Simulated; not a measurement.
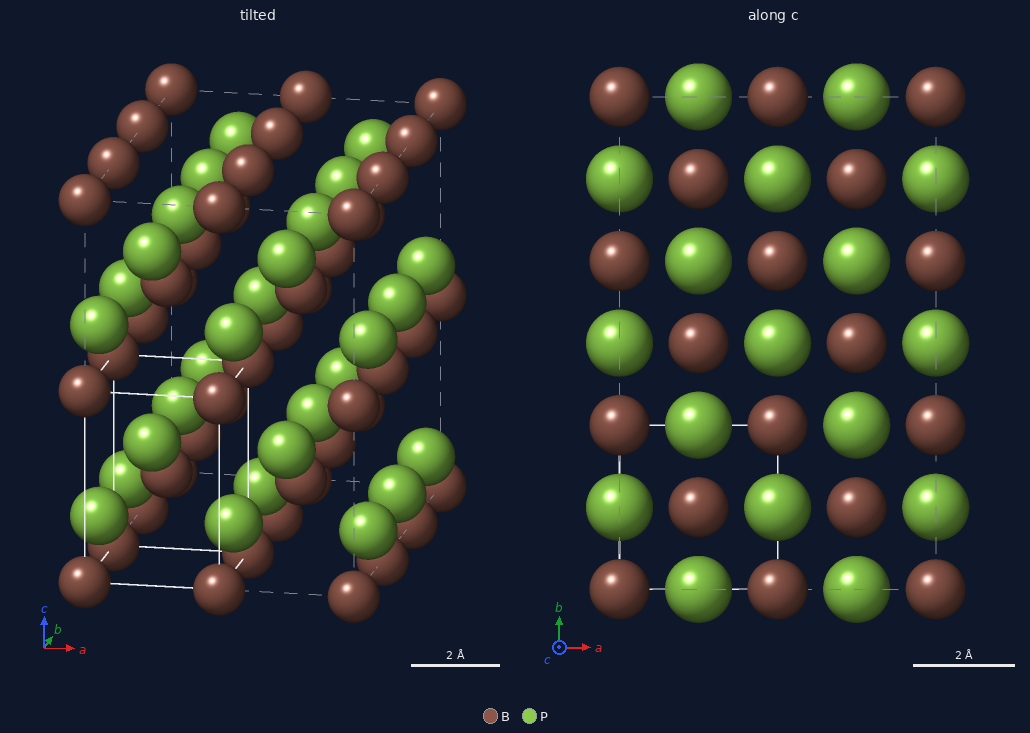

Crystal structure, spheres-only style, seen slightly off an axis and along the c axis. Solid lines give the conventional unit cell, repeated here 2×3×2 times.

BP, space group Imm2 (No. 44), a = 3.16 Å, b = 3.28 Å, c = 4.55 Å, α = 90.00°, β = 90.00°, γ = 90.00°.

The calculation used DFT PBE, scalar-relativistic, plane waves, PAW, with E_cut = 420 eV, k-points about 0.24 Å⁻¹ apart, Gaussian smearing of 0.05 eV, no spin polarisation.

### Classify it as metallic or gapped, with the value.

A semiconductor at this level, with a gap of 1.08 eV on the k-mesh (the true edges may lie between mesh points, so the gap can be somewhat smaller).

### Under what pressure is the structure?

The computed pressure is 0.3 GPa (compressed: it would expand). The stress isn't hydrostatic: its largest component is 7.6 GPa in size.

The initial geometry was a structure as deposited in the Crystallography Open Database. The cell was then strained or its atoms displaced on purpose. It went into a calculation with the program.

The PBE single point behind this (2 atoms in its input) took 4.7 s of wall time on one thread of Arm Neoverse V2, with a peak memory of 0.32 GiB. The command was `dft run input.yaml --threads 1 --pin off --max-ram 2560MiB --backend cpu --events-out ev --progress --plain --runs-dir out`. The host was shared, so the time is rough. The program was a development build.
